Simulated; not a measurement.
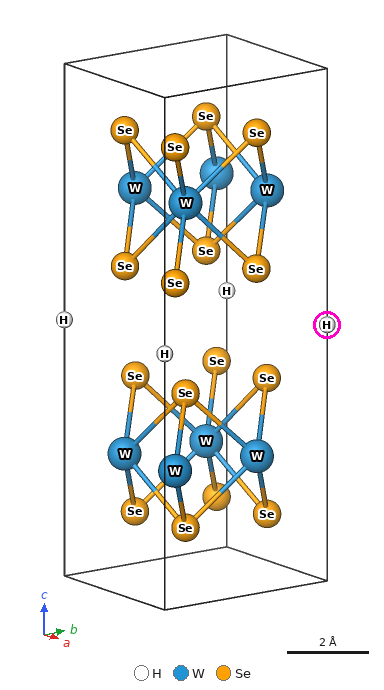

A ball-and-stick rendering, viewed slightly off an axis. The box is the simulation cell; atoms on or close to its faces, edges and corners are drawn wherever they repeat.

Bonds shown: Se–W up to 3.19 Å (cut-off distances).

The composition is HW8Se16.

Question: What is the coordination of W?

Answer: Six Se in a trigonal prismatic arrangement at about 2.5 Å. Not all metal-metal contacts are counted.

Question: Name the atom inside the ring and give its neighbours.

Answer: It is a hydrogen atom to which the drawing's distance rule gives no bond; its nearest neighbours are six Se at about 2.4 Å.

Question: How do the bonded atoms link up through the crystal?

Answer: The bonds build WSe2 layers parallel to (001); H atoms get no bond from the drawing's distance rule.

The model was built from a structure listed in the Materials Project, repeated into a supercell with a point defect put in. The atoms were relaxed in a fixed cell with the program, DFT PBE+D3(BJ), scalar-relativistic, plane waves, PAW.

Run time: the PBE+D3(BJ) relaxation behind this (25 atoms in its input) needed 9.5 min on 4 threads of Intel Xeon at 2.5 GHz (Skylake/Cascade Lake), with a peak memory of 2.5 GiB. The host was shared, and the program was a development build.
